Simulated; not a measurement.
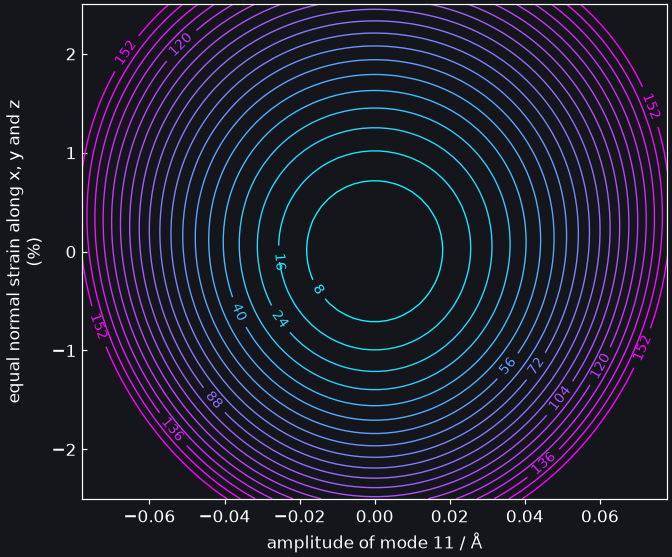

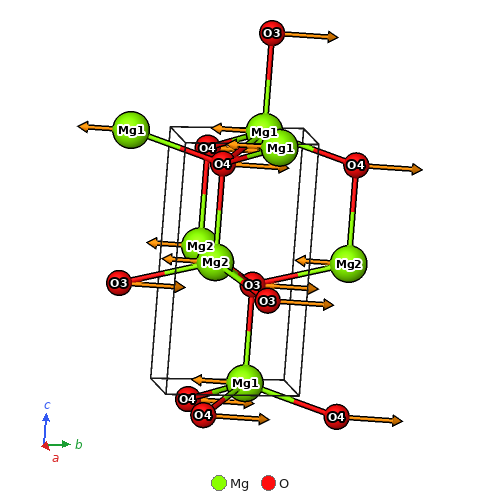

Energy landscape of MgO (P6_3mc, No. 186; 4 atoms in the cell). The energy is mapped over a normal mode and a strain (zone-centre modes of the 4-atom cell of this scan) (x along [1 0 0], y along [1 2 0], z along [0 0 1] of the conventional cell). The first coordinate is: amplitude of mode 11 (500 cm⁻¹), largest displacement in the unstrained cell; the second: equal normal strain along x, y and z. Nothing is relaxed (the pattern is fixed in fractional coordinates). The grid has 7 × 7 points; 28 points were computed and 21 follow by symmetry. Points are written as (first, second). Energies are in meV per cell, from the lowest grid point. Theory: DFT PBE, scalar-relativistic, plane waves, PAW. Settings: cutoff 520 eV, k-mesh 9×9×6 in the order of the run's cell vectors, gaussian smearing 0.05 eV, no spin polarisation.

In the figure: contour lines labelled in meV (none above 152). Between grid points the surface is interpolated. The second picture is the structure at the lowest point

> Where are the wells?

The lowest grid point is at (0.000 Å, 0.00 %). It is the only kind of minimum in the scanned range. The highest grid point, (−0.078 Å, −2.50 %), lies 290 meV above the lowest. The gap on the k-mesh is 3.4 eV at the lowest point and runs from 3.0 to 3.8 eV over the map.

The values on the grid:

```
second ↓, first →  −0.078  −0.052  −0.026  0.000  0.026  0.052  0.078
             2.50     215     146     105     92    105    146    215
             1.67     174     100      56     42     56    100    174
             0.83     152      73      26     11     26     73    152
             0.00     151      67      17      0     17     67    151
            −0.83     173      82      29     11     29     82    173
            −1.67     219     122      65     46     65    122    219
            −2.50     290     187     126    106    126    187    290
```

Time for the 28 points that were run: 12 min on 1 thread of Arm Neoverse N1, with other jobs on the host.

PAW datasets: the set soft_1.
